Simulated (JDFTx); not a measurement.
## Geometry relaxation of Ti (part 1 of 2)

System: Ti (Im-3m, 1 atom in the cell).
Method: Kohn-Sham DFT of a periodic cell, TPSS, SG15-PBE-1.2, no spin polarisation (JDFTx 1.7.0 (patched build)).

The structure derives from an entry of the Crystallography Open Database.

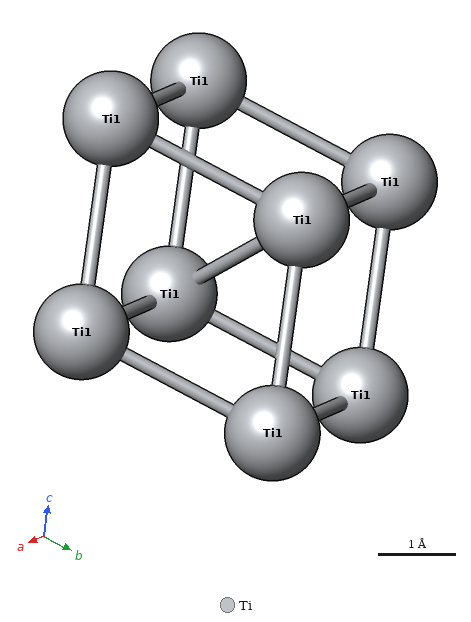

*The starting structure (ball-and-stick view of the cell of the calculation, seen slightly off an axis; atoms are numbered from 1 in the order of the input). An atom can appear more than once, as a periodic image.*

Near neighbours in the periodic cell (some may lie outside the picture): Ti has 8 Ti at 2.84 Å.

## Input file
```
lattice \
   -3.1010405705     3.1010405705     3.1010405705 \
    3.1010405705    -3.1010405705     3.1010405705 \
    3.1010405705     3.1010405705    -3.1010405705
coords-type Lattice
ion Ti     0.0000000000     0.0000000000     0.0000000000 1

ion-species pseudo/Ti.upf
elec-cutoff 40
elec-ex-corr mgga-TPSS
kpoint-folding 6 6 6
elec-smearing Fermi 0.0018374661
elec-n-bands 11
electronic-SCF nIterations 100 energyDiffThreshold 1e-09
electronic-minimize nIterations 30 energyDiffThreshold 1e-7
forces-output-coords Cartesian
lattice-minimize nIterations 40 energyDiffThreshold 1e-6

dump-name run.$VAR
dump End Ecomponents EigStats BandEigs Kpoints Forces Stress
```

Run on 1 thread of Arm Neoverse V2, 24 GiB of memory available, shared host.

Command:
```bash
jdftx -c 1 -i Ti.in -o Ti.out
```

## The program's output
```
*************** JDFTx 1.7.0 (patched build) ***************

Input parsed successfully to the following command list (including defaults):
[... the input with its defaults ...]

---------- Setting up symmetries ----------

Found 48 point-group symmetries of the bravais lattice
Found 48 space-group symmetries with basis
Applied RMS atom displacement 0 bohrs to make symmetries exact.

---------- Initializing the Grid ----------
R =
[     -3.10104      3.10104      3.10104  ]
[      3.10104     -3.10104      3.10104  ]
[      3.10104      3.10104     -3.10104  ]
unit cell volume = 119.284
G =
[ -2.74533e-17    1.01308    1.01308  ]
[    1.01308 -2.74533e-17    1.01308  ]
[    1.01308    1.01308 -2.74533e-17  ]
Minimum fftbox size, Smin = [  32  32  32  ]
Chosen fftbox size, S = [  32  32  32  ]

---------- Exchange Correlation functional ----------
Initalized TPSS mGGA exchange.
Initalized TPSS mGGA correlation.

---------- Setting up pseudopotentials ----------
Width of ionic core gaussian charges (only for fluid interactions / plotting) set to 0

Reading pseudopotential file 'pseudo/Ti.upf':
  'Ti' pseudopotential, 'PBE' functional
  Generated using ONCVPSP code by D. R. Hamann
  12 valence electrons, 0 orbitals, 6 projectors, 602 radial grid points, with lMax = 2
  Core radius for overlap checks: 2.07 bohrs.

Initialized 1 species with 1 total atoms.

Folded 1 k-points by 6x6x6 to 216 k-points.

---------- Setting up k-points, bands, fillings ----------
Reduced to 16 k-points under symmetry.
Computing the number of bands and number of electrons
Calculating initial fillings.
nElectrons:  12.000000   nBands: 11   nStates: 16

----- Setting up reduced wavefunction bases (one per k-point) -----
average nbasis = 1442.005 , ideal nbasis = 1441.340

---------- Setting up ewald sum ----------
Optimum gaussian width for ewald sums = 1.936223 bohr.
Real space sum over 2197 unit cells with max indices [  6  6  6  ]
Reciprocal space sum over 2197 terms with max indices [  6  6  6  ]

---------- Allocating electronic variables ----------
Initializing wave functions:  (No orbitals for LCAO)  bandwidth-limited random numbers

--------- Lattice Minimization ---------

Setting the auxilliary hamiltonian equal to the subspace hamiltonian.

-------- Electronic minimization -----------
Will mix electronic and kinetic density at each iteration.
	FillingsUpdate:  mu: +1.032750133  nElectrons: 12.000000
	FillingsUpdate:  mu: -0.702040061  nElectrons: 12.000000
SCF: Cycle:  0   F: -54.323882640113951   dF: -1.727e+01   |Residual|: 8.280e+00   |deigs|: 2.113e+00
	FillingsUpdate:  mu: -0.374345842  nElectrons: 12.000000
SCF: Cycle:  1   F: -54.467118939324962   dF: -1.432e-01   |Residual|: 7.892e+00   |deigs|: 6.823e-01
	FillingsUpdate:  mu: +0.630271209  nElectrons: 12.000000
SCF: Cycle:  2   F: -56.851690104020769   dF: -2.385e+00   |Residual|: 5.725e+00   |deigs|: 1.322e+00
	FillingsUpdate:  mu: +0.515190750  nElectrons: 12.000000
SCF: Cycle:  3   F: -57.579971461968434   dF: -7.283e-01   |Residual|: 2.379e+00   |deigs|: 2.960e-01
	FillingsUpdate:  mu: +0.480578734  nElectrons: 12.000000
SCF: Cycle:  4   F: -57.664646271517590   dF: -8.467e-02   |Residual|: 9.139e-01   |deigs|: 7.409e-02
	FillingsUpdate:  mu: +0.472648282  nElectrons: 12.000000
SCF: Cycle:  5   F: -57.667486437172279   dF: -2.840e-03   |Residual|: 1.565e-01   |deigs|: 1.892e-02
	FillingsUpdate:  mu: +0.469606576  nElectrons: 12.000000
SCF: Cycle:  6   F: -57.665129931108218   dF: +2.357e-03   |Residual|: 2.107e-01   |deigs|: 5.589e-03
	FillingsUpdate:  mu: +0.483555441  nElectrons: 12.000000
SCF: Cycle:  7   F: -57.668717884248828   dF: -3.588e-03   |Residual|: 8.467e-02   |deigs|: 2.670e-02
	FillingsUpdate:  mu: +0.483285433  nElectrons: 12.000000
SCF: Cycle:  8   F: -57.668752017298061   dF: -3.413e-05   |Residual|: 8.455e-02   |deigs|: 1.101e-03
	FillingsUpdate:  mu: +0.482504662  nElectrons: 12.000000
SCF: Cycle:  9   F: -57.668925075941843   dF: -1.731e-04   |Residual|: 7.079e-02   |deigs|: 1.520e-03
	FillingsUpdate:  mu: +0.479611809  nElectrons: 12.000000
SCF: Cycle: 10   F: -57.669245718712929   dF: -3.206e-04   |Residual|: 1.011e-02   |deigs|: 6.099e-03
	FillingsUpdate:  mu: +0.479467623  nElectrons: 12.000000
SCF: Cycle: 11   F: -57.669243575010476   dF: +2.144e-06   |Residual|: 1.173e-02   |deigs|: 4.658e-04
	FillingsUpdate:  mu: +0.479764021  nElectrons: 12.000000
SCF: Cycle: 12   F: -57.669247888843863   dF: -4.314e-06   |Residual|: 3.392e-03   |deigs|: 5.929e-04
	FillingsUpdate:  mu: +0.479837147  nElectrons: 12.000000
SCF: Cycle: 13   F: -57.669248212209538   dF: -3.234e-07   |Residual|: 3.609e-04   |deigs|: 1.633e-04
	FillingsUpdate:  mu: +0.479818643  nElectrons: 12.000000
SCF: Cycle: 14   F: -57.669248232818020   dF: -2.061e-08   |Residual|: 3.622e-04   |deigs|: 4.278e-05
	FillingsUpdate:  mu: +0.479815786  nElectrons: 12.000000
SCF: Cycle: 15   F: -57.669248239468772   dF: -6.651e-09   |Residual|: 2.675e-04   |deigs|: 1.149e-05
	FillingsUpdate:  mu: +0.479815068  nElectrons: 12.000000
SCF: Cycle: 16   F: -57.669248240323839   dF: -8.551e-10   |Residual|: 2.315e-04   |deigs|: 6.591e-06
	FillingsUpdate:  mu: +0.479815509  nElectrons: 12.000000
SCF: Cycle: 17   F: -57.669248241259226   dF: -9.354e-10   |Residual|: 9.900e-05   |deigs|: 9.017e-06
SCF: Converged (|Delta E|<1.000000e-09 for 2 iters).

Setting wave functions to eigenvectors of Hamiltonian
# Lattice vectors:
R =
[     -3.10104      3.10104      3.10104  ]
[      3.10104     -3.10104      3.10104  ]
[      3.10104      3.10104     -3.10104  ]
unit cell volume = 119.284

# Strain tensor in Cartesian coordinates:
[            0            0            0  ]
[            0            0            0  ]
[            0            0            0  ]

# Stress tensor in Cartesian coordinates [Eh/a0^3]:
[  0.000127326            0            0  ]
[            0  0.000127326            0  ]
[            0            0  0.000127326  ]

# Ionic positions in lattice coordinates:
ion Ti   0.000000000000000   0.000000000000000   0.000000000000000 1

# Forces in Cartesian coordinates:
force Ti  -0.000000000000000   0.000000000000000   0.000000000000000 1

# Energy components:
   Eewald =      -42.2478846064201576
       EH =       11.6868256653955047
     Eloc =      -36.2976752850808850
      Enl =       -5.5106270401316468
      Exc =       -7.1193374800711462
       KE =       21.8203523952212883
-------------------------------------
     Etot =      -57.6683463510870524
       TS =        0.0009018901721752
-------------------------------------
        F =      -57.6692482412592256

LatticeMinimize: Iter:   0  F: -57.669248241259226  |grad|_K:  5.344e-03

-------- Electronic minimization -----------
Will mix electronic and kinetic density at each iteration.
	FillingsUpdate:  mu: +0.479815509  nElectrons: 12.000000
	FillingsUpdate:  mu: +0.481545856  nElectrons: 12.000000
SCF: Cycle:  0   F: -57.669252200457628   dF: -3.935e-06   |Residual|: 2.574e-02   |deigs|: 1.126e-05
	FillingsUpdate:  mu: +0.480889145  nElectrons: 12.000000
SCF: Cycle:  1   F: -57.669275555157647   dF: -2.335e-05   |Residual|: 5.412e-03   |deigs|: 1.402e-03
	FillingsUpdate:  mu: +0.480863541  nElectrons: 12.000000
SCF: Cycle:  2   F: -57.669276014634178   dF: -4.595e-07   |Residual|: 1.063e-03   |deigs|: 1.085e-04
	FillingsUpdate:  mu: +0.480891807  nElectrons: 12.000000
SCF: Cycle:  3   F: -57.669276067499048   dF: -5.286e-08   |Residual|: 2.462e-04   |deigs|: 3.723e-05
	FillingsUpdate:  mu: +0.480908992  nElectrons: 12.000000
SCF: Cycle:  4   F: -57.669276078377003   dF: -1.088e-08   |Residual|: 1.399e-04   |deigs|: 2.511e-05
	FillingsUpdate:  mu: +0.480908942  nElectrons: 12.000000
SCF: Cycle:  5   F: -57.669276081015916   dF: -2.639e-09   |Residual|: 6.014e-05   |deigs|: 8.533e-07
	FillingsUpdate:  mu: +0.480909268  nElectrons: 12.000000
SCF: Cycle:  6   F: -57.669276082066794   dF: -1.051e-09   |Residual|: 4.568e-05   |deigs|: 1.066e-06
	FillingsUpdate:  mu: +0.480908669  nElectrons: 12.000000
SCF: Cycle:  7   F: -57.669276082275331   dF: -2.085e-10   |Residual|: 8.211e-05   |deigs|: 1.324e-06
	FillingsUpdate:  mu: +0.480909488  nElectrons: 12.000000
SCF: Cycle:  8   F: -57.669276082446324   dF: -1.710e-10   |Residual|: 3.125e-05   |deigs|: 2.148e-06
SCF: Converged (|Delta E|<1.000000e-09 for 2 iters).

Setting wave functions to eigenvectors of Hamiltonian
LatticeMinimize: 	Wolfe criterion not satisfied: alpha: 1  (E-E0)/|gdotd0|: -0.97489  gdotd/gdotd0: 0.952058 (taking cubic step)

-------- Electronic minimization -----------
Will mix electronic and kinetic density at each iteration.
	FillingsUpdate:  mu: +0.480909488  nElectrons: 12.000000
	FillingsUpdate:  mu: +0.484369841  nElectrons: 12.000000
SCF: Cycle:  0   F: -57.669233184864858   dF: -1.671e-05   |Residual|: 5.137e-02   |deigs|: 1.361e-05
	FillingsUpdate:  mu: +0.483067425  nElectrons: 12.000000
SCF: Cycle:  1   F: -57.669326168662160   dF: -9.298e-05   |Residual|: 1.023e-02   |deigs|: 2.787e-03
	FillingsUpdate:  mu: +0.483015799  nElectrons: 12.000000
SCF: Cycle:  2   F: -57.669327379509596   dF: -1.211e-06   |Residual|: 2.430e-03   |deigs|: 2.119e-04
	FillingsUpdate:  mu: +0.483081290  nElectrons: 12.000000
SCF: Cycle:  3   F: -57.669327577946142   dF: -1.984e-07   |Residual|: 4.911e-04   |deigs|: 8.464e-05
	FillingsUpdate:  mu: +0.483104235  nElectrons: 12.000000
SCF: Cycle:  4   F: -57.669327604558838   dF: -2.661e-08   |Residual|: 3.966e-04   |deigs|: 2.645e-05
	FillingsUpdate:  mu: +0.483102613  nElectrons: 12.000000
SCF: Cycle:  5   F: -57.669327610126047   dF: -5.567e-09   |Residual|: 1.503e-04   |deigs|: 4.365e-06
	FillingsUpdate:  mu: +0.483103085  nElectrons: 12.000000
SCF: Cycle:  6   F: -57.669327611710209   dF: -1.584e-09   |Residual|: 1.574e-04   |deigs|: 1.323e-06
	FillingsUpdate:  mu: +0.483103313  nElectrons: 12.000000
SCF: Cycle:  7   F: -57.669327612134374   dF: -4.242e-10   |Residual|: 1.897e-04   |deigs|: 2.386e-07
	FillingsUpdate:  mu: +0.483102799  nElectrons: 12.000000
SCF: Cycle:  8   F: -57.669327612118842   dF: +1.553e-11   |Residual|: 1.799e-04   |deigs|: 6.233e-07
	FillingsUpdate:  mu: +0.483100002  nElectrons: 12.000000
SCF: Cycle:  9   F: -57.669327610855269   dF: +1.264e-09   |Residual|: 2.597e-04   |deigs|: 5.541e-06
	FillingsUpdate:  mu: +0.483097897  nElectrons: 12.000000
SCF: Cycle: 10   F: -57.669327609243915   dF: +1.611e-09   |Residual|: 3.444e-04   |deigs|: 4.571e-06
	FillingsUpdate:  mu: +0.483096812  nElectrons: 12.000000
SCF: Cycle: 11   F: -57.669327608235854   dF: +1.008e-09   |Residual|: 3.960e-04   |deigs|: 2.445e-06
	FillingsUpdate:  mu: +0.483101149  nElectrons: 12.000000
SCF: Cycle: 12   F: -57.669327611170310   dF: -2.934e-09   |Residual|: 2.346e-04   |deigs|: 9.391e-06
	FillingsUpdate:  mu: +0.483107409  nElectrons: 12.000000
SCF: Cycle: 13   F: -57.669327612726477   dF: -1.556e-09   |Residual|: 1.809e-05   |deigs|: 1.346e-05
	FillingsUpdate:  mu: +0.483105849  nElectrons: 12.000000
SCF: Cycle: 14   F: -57.669327612788138   dF: -6.166e-11   |Residual|: 2.076e-05   |deigs|: 3.155e-06
	FillingsUpdate:  mu: +0.483106204  nElectrons: 12.000000
SCF: Cycle: 15   F: -57.669327612805915   dF: -1.778e-11   |Residual|: 6.677e-06   |deigs|: 7.932e-07
SCF: Converged (|Delta E|<1.000000e-09 for 2 iters).

Setting wave functions to eigenvectors of Hamiltonian
# Lattice vectors:
R =
[     -3.09521      3.09521      3.09521  ]
[      3.09521     -3.09521      3.09521  ]
[      3.09521      3.09521     -3.09521  ]
unit cell volume = 118.613

# Strain tensor in Cartesian coordinates:
[  -0.00187954            0            0  ]
[            0  -0.00187954            0  ]
[            0            0  -0.00187954  ]

# Stress tensor in Cartesian coordinates [Eh/a0^3]:
[  0.000109267            0            0  ]
[            0  0.000109267            0  ]
[            0            0  0.000109267  ]

# Ionic positions in lattice coordinates:
ion Ti   0.000000000000000   0.000000000000000   0.000000000000000 1
```
